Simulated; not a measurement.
## A point defect in TiO2: an electron-density study

Supercell: a = 7.70 Å, b = 7.70 Å, c = 10.82 Å, α = 69.99°, β = 69.99°, γ = 89.38°.

All numbers below come from DFT PBE, scalar-relativistic, plane waves, PAW.

Core electrons are frozen (PAW), so the maps are meaningful between the atoms, not at the nuclei.

### 1. The defect

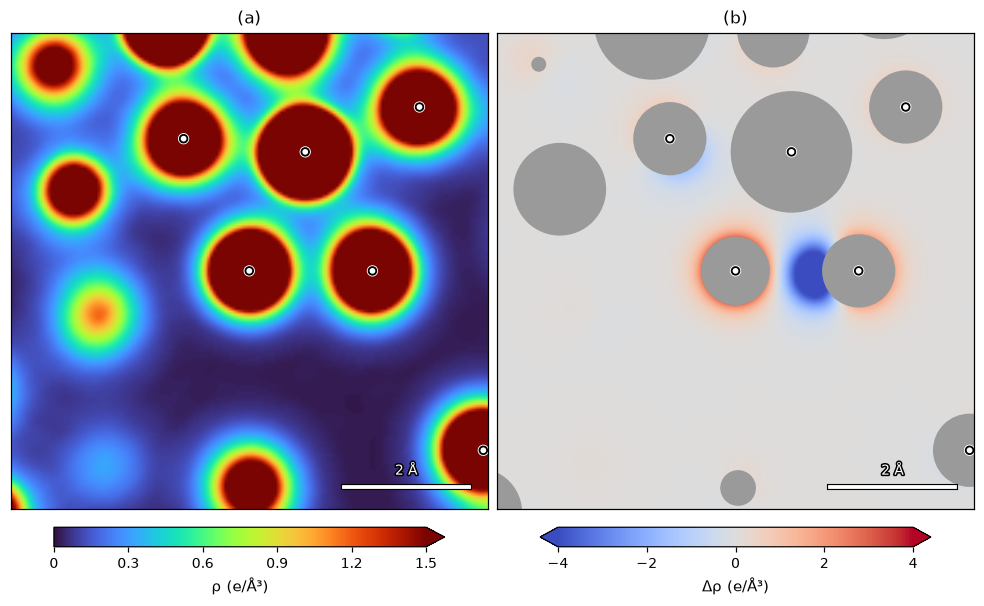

A point defect in TiO2, in a 48-site supercell (relaxed): (a) valence pseudo-density and (b) its difference from the perfect crystal, on a plane through the defect site (centre) and two of its neighbours; periodic copies of the defect may show near the edges. Circles mark nuclei; grey discs cover the cores in (b).

Host space group C2/c; k mesh 2×2×1, Gaussian smearing of 0.05 eV; spin-polarised. The host cell comes from a database of computed structures, not from a measurement. Periodic copies of the defect are only 7.7 Å apart, so its states may overlap. The defect started at one place with small seeded moments; other sites and spin states weren't tried.

**Which defect is it: a titanium vacancy, interstitial F or interstitial Li?**

Interstitial F: the cell holds an extra atom off the host sites. Counted by group (filled d shells left out), the cell holds 7 valence electrons more than the perfect one.

### 2. Spin

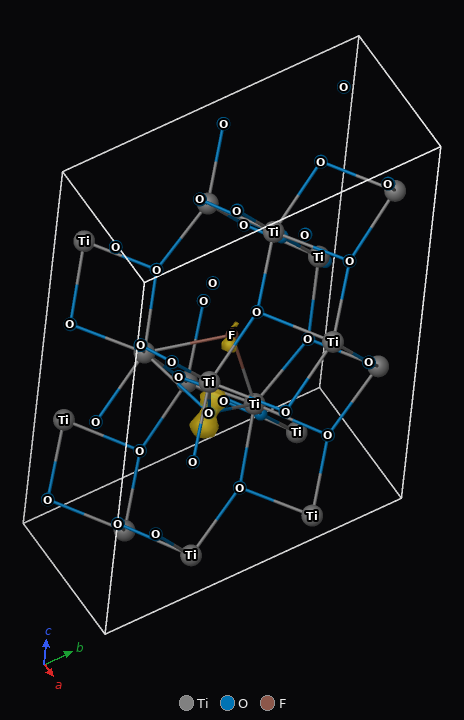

Interstitial F in TiO2 (48-site supercell, relaxed). Spin density (up less down): yellow surfaces at +0.6, none at −0.6 e/Å³, in the supercell (defect at the centre) seen at an oblique angle.

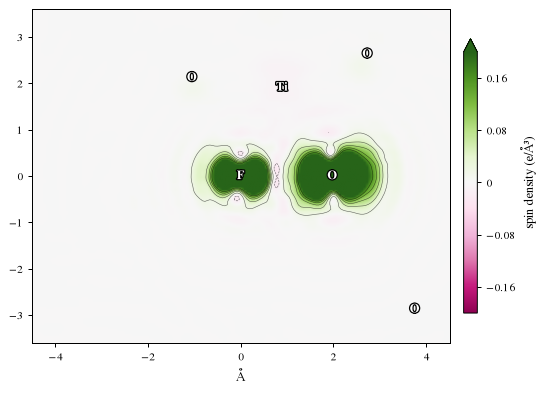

Also shown: a map on a plane through the defect site (centre) and two of its neighbours; periodic copies of the defect may show near the edges.

**How large is the moment, and where does it sit?**

The supercell carries 1.0 μB.
- The unpaired spin is localised: about 85 % of it stands above the even share that like atoms far from the site hold, and about 90 % lies on the four atoms within 2.2 Å of the site, out of 49. The largest shares are on one O atom 2.0 Å from the site (70 %) and the F atom at the site (25 %).
- Shares are sums over atomic cells sized by the Bader volumes.

### 3. States near the Fermi level

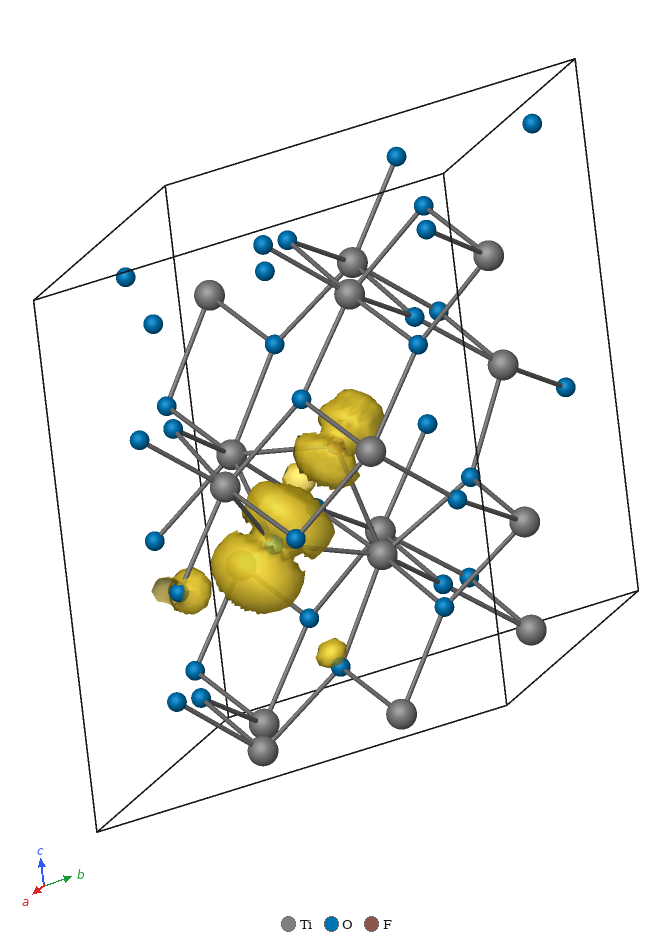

Interstitial F in TiO2 (48-site supercell, relaxed). Density of the Kohn–Sham states between +0.56 and +0.64 eV from the Fermi level (set midway between the highest filled and lowest empty level), scaled to one electron: yellow surface at 0.03 1/Å³, in the supercell (defect at the centre) seen slightly off an axis.

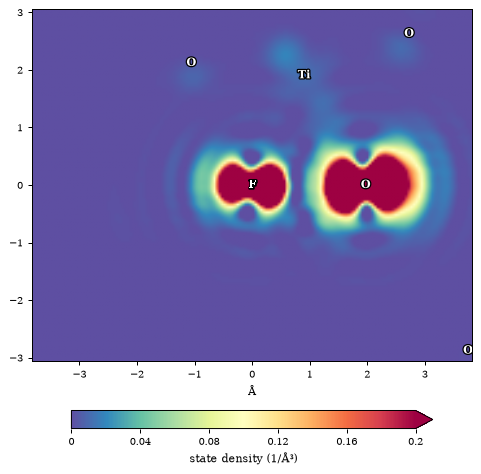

The same field as a map on a plane through the defect site (centre) and two of its neighbours; periodic copies of the defect may show near the edges.

**Describe this state.**

The state is localised: about 80 % of it stands above the even share that like atoms far from the site hold, and about 80 % lies on the four atoms within 2.2 Å of the site, out of 49. The largest shares are on one O atom 2.0 Å from the site (60 %) and the F atom at the site (20 %). Shares are sums over atomic cells sized by the Bader volumes. Projected on a minimal set of atomic orbitals, a measure other than the cells, its character is O 2p (70 %) and F 2p (20 %). The window holds 1 spin-orbital, empty, all of one spin. The perfect supercell's gap on this k mesh is 2.1 eV (semilocal functionals narrow gaps, and a coarse mesh can miss the band edges).

### 4. Changing the charge

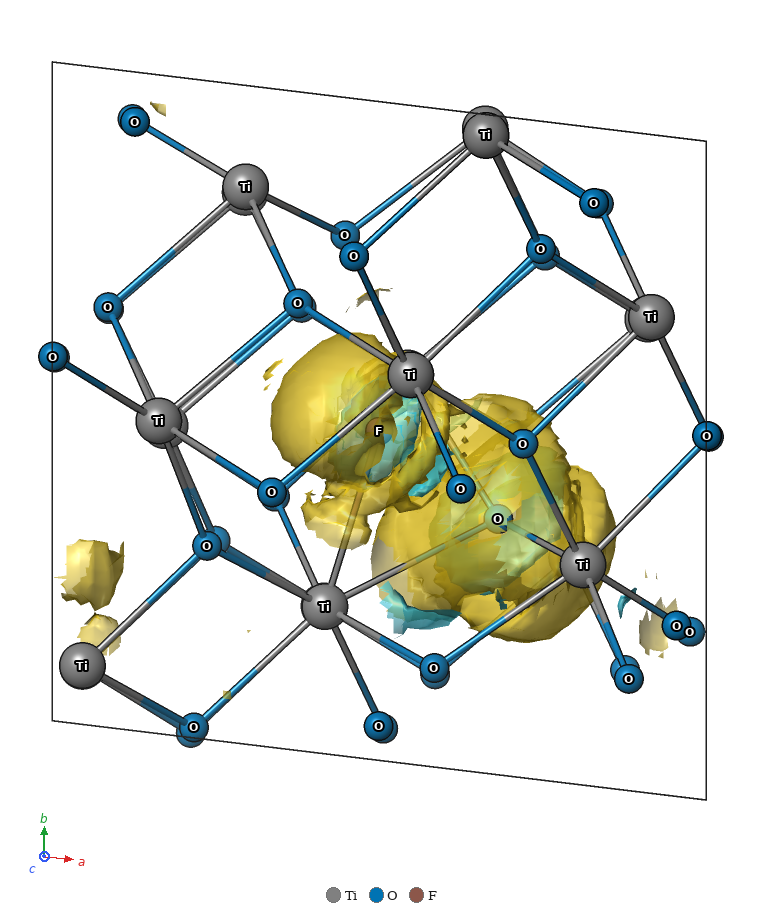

*Interstitial F in TiO2 (48-site supercell, charge −1 at the neutral defect's positions). Change of density from the neutral defect, for each electron added, positive where density is gained: yellow surfaces at +0.01 and cyan ones at −0.01 1/Å³, in the supercell (defect at the centre) seen along the c axis (the regions close to the nuclei are left out). Cores are masked to 1.0 Å (Ti), 0.6 Å (O) and 0.6 Å (F).*

Host space group C2/c; k mesh 2×2×1, Gaussian smearing of 0.05 eV; spin-polarised; the charge is compensated by a uniform background, with no correction for the cell's size. The F atom has relaxed 0.5 Å away from where it was put; distances are from its end position. The host cell comes from a database of computed structures, not from a measurement. Periodic copies of the defect are only 7.7 Å apart, so its states may overlap. The defect started at one place with small seeded moments; other sites and spin states weren't tried.

**Where does the charge come from or go?**

The map is the change of the whole density, so it holds the host's screening as well as the carrier: about 25 % of it stands above the even share that like atoms far from the site hold, and about 30 % lies on the four atoms within 2.2 Å of the site, out of 49. The largest shares are on one O atom 2.0 Å from the site (20 %) and the F atom at the site (10 %).
- Shares are sums over atomic cells sized by the Bader volumes.
- The moment goes from 1.0 to 0.0 μB.
- The moment changes by about one μB, so the electron added is of one spin; this alone doesn't say whether it belongs to the defect or to a host band.

Run times: 3.2 min (neutral defect), 6.6 s (perfect supercell), 110 s (state densities) and 3.1 min (charged defect), on 4 threads of Arm Neoverse V1 (shared host).
